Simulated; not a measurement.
**Single-point calculation, with input and output: Ta15N13 (part 2 of 2)**

Continued. System: Ta15N13 (slab, 28 atoms in the cell). Method: DFT, PBEsol, plane waves, PAW, Ueff = -5 eV on Ta d, no spin polarisation; cutoff 420 eV, 12×4×1 k-mesh, Gaussian smearing of 0.1 eV. The structure derives from an entry of the Crystallography Open Database. Some settings of this run were made unusual or wrong on purpose.

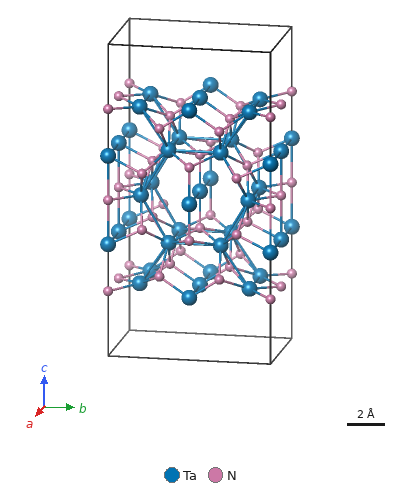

Fig. 1: The structure as given in the input (ball-and-stick view of the 2 × 1 repeat of the cell, with the vacuum cut short, seen slightly off an axis). An atom can appear more than once, as a periodic image.

**Output, continued**
```
--- Forces (eV/Å), atoms counted from 1 ---
  atom   1  Ta    -0.00000000     0.00000000     0.19169983
  atom   2  Ta    -0.00000000    -0.10242262     0.10472638
  atom   3  Ta    -0.00000000     0.10242262     0.10472638
  atom   4  N     -0.00000000     0.00000000     0.01570382
  atom   5  N      0.00000000    -0.04671184     0.00433025
  atom   6  N      0.00000000     0.04671184     0.00433025
  atom   7  Ta    -0.00000000    -0.00000000     0.12405460
  atom   8  Ta     0.00000000    -0.12374353     0.04992264
  atom   9  Ta    -0.00000000     0.12374353     0.04992264
  atom  10  N      0.00000000    -0.00000000    -0.08976633
  atom  11  N     -0.00000000    -0.00132930     0.05416716
  atom  12  N     -0.00000000     0.00132930     0.05416716
  atom  13  Ta     0.00000000    -0.00000000    -0.00014274
  atom  14  Ta     0.00000000    -0.23704993    -0.00010483
  atom  15  Ta    -0.00000000     0.23704993    -0.00010483
  atom  16  N     -0.00000000    -0.00000000     0.00082608
  atom  17  N      0.00000000     0.00147156    -0.05431567
  atom  18  N      0.00000000    -0.00147156    -0.05431567
  atom  19  Ta     0.00000000    -0.00000000    -0.12456674
  atom  20  Ta     0.00000000    -0.12378146    -0.04992524
  atom  21  Ta    -0.00000000     0.12378146    -0.04992524
  atom  22  N     -0.00000000     0.00000000     0.08980812
  atom  23  N      0.00000000     0.04673129    -0.00427099
  atom  24  N      0.00000000    -0.04673129    -0.00427099
  atom  25  Ta     0.00000000    -0.00000000    -0.19168025
  atom  26  Ta     0.00000000    -0.10254779    -0.10473182
  atom  27  Ta     0.00000000     0.10254779    -0.10473182
  atom  28  N      0.00000000    -0.00000000    -0.01558697
  max |Σ_I F_I| component: 5.48e-5 eV/Å
--- Band table (eV; the first three rows and the last of 21) ---
  k-point 0: bands = ["-61.3934", "-61.3812", "-61.0533", "-61.0531", "-61.0309", "-61.0286", "-60.9417", "-60.9403", "-60.8019", "-60.8018", "-60.7810", "-60.7810", "-60.5765", "-60.5624", "-60.5623", "-28.2618", "-28.2274", "-28.2180", "-28.1069", "-28.0766", "-27.9790", "-27.9169", "-27.8826", "-27.8708", "-27.8138", "-27.7427", "-27.7329", "-27.6899", "-27.6839", "-27.6484", "-27.6279", "-27.5889", "-27.5564", "-27.4665", "-27.4545", "-27.3642", "-27.3631", "-27.3617", "-27.3552", "-27.3219", "-27.3078", "-27.3059", "-27.2882", "-27.2875", "-27.2618", "-27.2493", "-27.2363", "-27.2134", "-27.1750", "-27.1526", "-27.1521", "-27.1028", "-27.1028", "-27.0365", "-27.0365", "-26.9738", "-26.9720", "-26.6076", "-26.5642", "-26.5641", "-10.6387", "-10.0483", "-9.7278", "-9.5086", "-9.1651", "-9.0767", "-9.0520", "-8.5327", "-8.0699", "-8.0463", "-8.0210", "-7.8677", "-7.7370", "-1.9897", "-1.2754", "-1.1297", "-1.0954", "-0.8430", "-0.5616", "-0.3969", "0.0063", "0.0141", "0.0929", "0.1313", "0.9682", "0.9885", "1.0645", "1.0900", "1.1081", "1.2117", "1.3589", "1.3629", "1.3763", "1.4858", "1.6462", "1.8662", "1.9988", "2.0457", "2.0472", "2.3404", "2.4128", "2.4651", "2.6803", "2.6850", "2.6955", "2.8720", "3.0294", "3.3325", "3.6023", "3.6033", "3.6286", "3.6790", "3.7500", "3.9264", "3.9787", "4.1039", "4.1828", "4.3308", "4.9369", "5.0159", "5.1293", "5.2730", "5.3521", "5.5367", "5.7074", "5.7962", "6.0242", "6.2017", "6.2534", "6.5679", "6.8050", "7.4739", "7.5547", "7.5736", "7.8909", "7.9170", "8.1129", "8.1540", "8.4626", "8.6452", "8.6955", "8.7025", "8.7294", "8.8096", "8.9518", "8.9697", "9.0945", "9.1440", "9.2565", "9.3978", "9.4566", "9.5318", "9.6663", "9.8198", "9.8233", "9.9170", "9.9306", "9.9967"]
  k-point 1: bands = ["-61.3933", "-61.3814", "-61.0531", "-61.0527", "-61.0312", "-61.0291", "-60.9418", "-60.9404", "-60.8013", "-60.8013", "-60.7817", "-60.7817", "-60.5766", "-60.5624", "-60.5624", "-28.2594", "-28.2312", "-28.2293", "-28.0923", "-28.0717", "-27.9785", "-27.9582", "-27.9498", "-27.8158", "-27.8071", "-27.7378", "-27.6896", "-27.6791", "-27.6779", "-27.6487", "-27.6119", "-27.5778", "-27.5474", "-27.4838", "-27.4782", "-27.3764", "-27.3624", "-27.3611", "-27.3487", "-27.3087", "-27.3068", "-27.2960", "-27.2877", "-27.2846", "-27.2568", "-27.2501", "-27.2425", "-27.2095", "-27.1838", "-27.1739", "-27.1686", "-27.1022", "-27.1022", "-27.0369", "-27.0369", "-26.9737", "-26.9720", "-26.6076", "-26.5641", "-26.5641", "-10.5560", "-9.9615", "-9.9446", "-9.5009", "-9.3671", "-8.9275", "-8.8445", "-8.5929", "-8.1703", "-8.1586", "-7.9360", "-7.8268", "-7.7122", "-1.9014", "-1.4826", "-1.0740", "-0.9924", "-0.8958", "-0.4838", "-0.4549", "0.0265", "0.0306", "0.3023", "0.3339", "0.9040", "0.9390", "0.9753", "0.9944", "1.1146", "1.1156", "1.1678", "1.3248", "1.5127", "1.5356", "1.6446", "1.7455", "1.8415", "1.9789", "2.0568", "2.0641", "2.6296", "2.6522", "2.6797", "2.6973", "2.8710", "3.0732", "3.2180", "3.3129", "3.4119", "3.4794", "3.5745", "3.6255", "3.7604", "3.8823", "4.0265", "4.0658", "4.0663", "4.4893", "4.7773", "4.8751", "5.0010", "5.0291", "5.4491", "5.7033", "5.8142", "5.8199", "6.1626", "6.1720", "6.3005", "6.8192", "6.9854", "7.1492", "7.3167", "7.6075", "7.9541", "7.9868", "8.0546", "8.1313", "8.5907", "8.5943", "8.6254", "8.6459", "8.8464", "8.9015", "8.9113", "9.0983", "9.1327", "9.3546", "9.3920", "9.3926", "9.4242", "9.4751", "9.5672", "9.6735", "9.6882", "9.8876", "9.9613", "10.0207"]
  k-point 2: bands = ["-61.3931", "-61.3817", "-61.0529", "-61.0523", "-61.0316", "-61.0296", "-60.9419", "-60.9405", "-60.8007", "-60.8006", "-60.7824", "-60.7824", "-60.5767", "-60.5625", "-60.5624", "-28.2548", "-28.2416", "-28.2347", "-28.0732", "-28.0635", "-27.9927", "-27.9908", "-27.9778", "-27.8038", "-27.7914", "-27.7362", "-27.6894", "-27.6750", "-27.6490", "-27.5924", "-27.5858", "-27.5741", "-27.5636", "-27.5224", "-27.4946", "-27.3902", "-27.3618", "-27.3604", "-27.3219", "-27.3096", "-27.3077", "-27.2883", "-27.2877", "-27.2653", "-27.2606", "-27.2436", "-27.2325", "-27.2172", "-27.2133", "-27.2025", "-27.1754", "-27.1015", "-27.1015", "-27.0374", "-27.0374", "-26.9737", "-26.9720", "-26.6076", "-26.5641", "-26.5641", "-10.3941", "-10.1989", "-9.7819", "-9.6305", "-9.4685", "-8.7898", "-8.7323", "-8.4793", "-8.4093", "-8.2757", "-7.8383", "-7.7874", "-7.7197", "-1.7879", "-1.5830", "-1.0916", "-1.0050", "-0.9815", "-0.4387", "-0.1916", "-0.0287", "0.0113", "0.3969", "0.4946", "0.9075", "0.9841", "1.0010", "1.0185", "1.0392", "1.1170", "1.1655", "1.1783", "1.2931", "1.4752", "1.6088", "1.6525", "1.6556", "1.6932", "2.0787", "2.2409", "2.7103", "2.7708", "2.9565", "2.9809", "2.9941", "3.0848", "3.1293", "3.2363", "3.3145", "3.5214", "3.5731", "3.5812", "3.6275", "3.6983", "3.9126", "3.9626", "4.2484", "4.5946", "4.6414", "4.8187", "4.8689", "4.8942", "5.5358", "5.7540", "5.8532", "5.8907", "6.1403", "6.2369", "6.3814", "6.9434", "7.0819", "7.1541", "7.3020", "7.5148", "7.8432", "7.8584", "8.1710", "8.2775", "8.3579", "8.4944", "8.5889", "8.6154", "8.9044", "8.9204", "9.0172", "9.0616", "9.1449", "9.3319", "9.4077", "9.4200", "9.6024", "9.6243", "9.7214", "9.8621", "9.9271", "9.9273", "9.9368", "9.9633"]
  k-point 20: bands = ["-61.3470", "-61.3321", "-61.0073", "-61.0055", "-60.9794", "-60.9793", "-60.9015", "-60.9005", "-60.7573", "-60.7573", "-60.7313", "-60.7313", "-60.5373", "-60.5233", "-60.5232", "-28.5903", "-28.5156", "-28.3000", "-28.2718", "-28.1873", "-28.1831", "-28.0655", "-28.0583", "-28.0459", "-27.9741", "-27.9717", "-27.8791", "-27.8637", "-27.8580", "-27.8573", "-27.8427", "-27.7961", "-27.7905", "-27.6885", "-27.6637", "-27.6564", "-27.6457", "-27.5348", "-27.5205", "-27.5180", "-27.5091", "-27.5026", "-27.4688", "-27.4075", "-27.4052", "-27.2922", "-27.2582", "-27.2481", "-27.2447", "-27.2329", "-27.2284", "-27.1979", "-27.1913", "-27.1912", "-27.1840", "-27.1687", "-27.1684", "-27.1372", "-27.1294", "-27.1293", "-9.2121", "-9.1703", "-9.0271", "-9.0057", "-9.0007", "-8.9439", "-8.6749", "-8.6523", "-8.2677", "-8.1597", "-7.9797", "-7.8890", "-7.8585", "-1.4189", "-1.3335", "-1.1141", "-1.0994", "-0.9952", "-0.8619", "-0.7855", "-0.4521", "-0.2648", "-0.2625", "-0.0547", "0.0095", "0.1457", "0.2982", "0.3063", "0.4968", "0.5892", "0.6129", "0.6894", "1.0557", "1.0589", "1.2667", "1.4093", "1.4459", "1.5157", "1.5993", "1.8261", "2.1614", "2.2739", "2.4829", "2.5365", "2.6969", "2.9070", "3.0172", "3.0448", "3.2105", "3.4460", "3.5139", "4.0945", "4.1000", "4.1286", "4.2279", "4.5465", "4.5538", "4.7051", "4.9386", "5.0082", "5.2320", "5.2750", "6.4014", "6.4425", "6.5169", "6.5962", "7.1673", "7.4008", "7.4180", "7.8749", "7.9113", "7.9256", "7.9740", "7.9799", "8.2730", "8.2801", "8.3660", "8.4167", "8.4927", "8.7690", "8.8666", "8.9097", "9.0582", "9.1455", "9.3744", "9.3884", "9.4381", "9.6313", "9.8868", "10.4187", "10.5904", "10.7212", "10.7380", "10.8227", "10.9134", "10.9513", "11.3713", "11.4199"]
Occupation matrices written to [file]
```

**What the run reported**

- outcome: converged
- electrons treated: 260
- free energy: −152126.9093 eV
- Fermi energy: 7.133 eV
- gap on the k-point mesh: none (metallic)
- largest force (length of the vector): 0.237 eV/Å
- wall time: 65 s (CPU time 4.2 min)
- peak memory: 4.1 GiB

**Diagnosis**

A setting was made wrong on purpose: an enormous or negative U (`hamiltonian.hubbard`). Such a U lies far outside the physical range. The program still converged; that alone doesn't make its numbers results for the intended system.

Hardware: 4 threads of Intel Xeon 6975P-C (Granite Rapids). The host was shared with other jobs. The program was a development build.
